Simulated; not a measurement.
Consider Ni3Ge.

Space group Pm-3m; the calculation finds a residual pressure of about 8 GPa at this fixed cell; computed without spin polarisation. The cell comes from a database of computed structures, not from a measurement.

```cif
data_structure
_symmetry_space_group_name_H-M 'P 1'
_symmetry_Int_Tables_number 1
_cell_length_a 3.5303
_cell_length_b 3.5303
_cell_length_c 3.5303
_cell_angle_alpha 90.000
_cell_angle_beta 90.000
_cell_angle_gamma 90.000
_cell_volume 44.00
loop_
_atom_site_label
_atom_site_type_symbol
_atom_site_fract_x
_atom_site_fract_y
_atom_site_fract_z
_atom_site_occupancy
Ni1 Ni 0.50000 0.00000 0.50000 1
Ni2 Ni 0.00000 0.50000 0.50000 1
Ni3 Ni 0.50000 0.50000 0.00000 1
Ge1 Ge 0.00000 0.00000 0.00000 1
```

Method: DFT PBE, scalar-relativistic, plane waves, PAW.

What makes up the frontier states of this crystal?

The calculation finds no gap at the Fermi level.
The states at the Fermi level: Ni 3d (over 95 %) by Löwdin projection on a minimal orbital set; in space Ni over 95 % and Ge little.

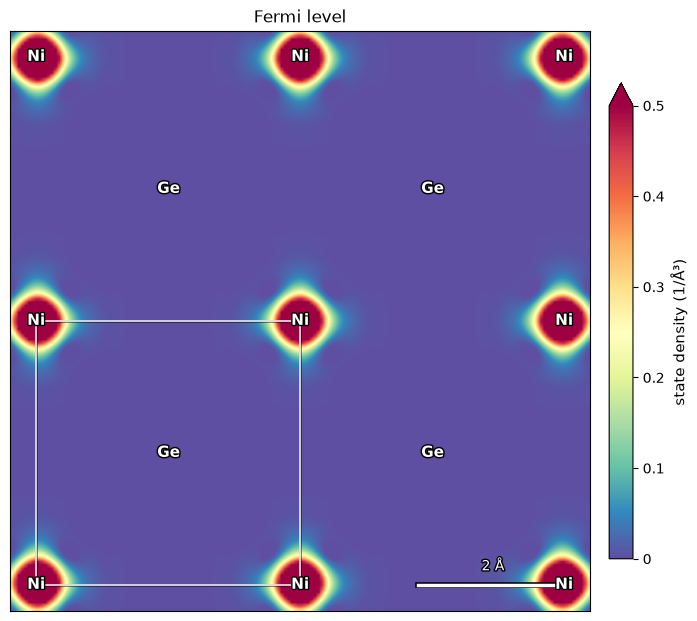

Computed densities of these states (window −0.25 to +0.25 eV about the Fermi level) on the (010) plane of the conventional cell.

The plotted fields are those of the smooth pseudo-waves, so they aren't physical inside the PAW spheres.

The run took 8.6 s on 2 threads of Arm Neoverse N1 (shared host), peak memory 0.39 GiB.
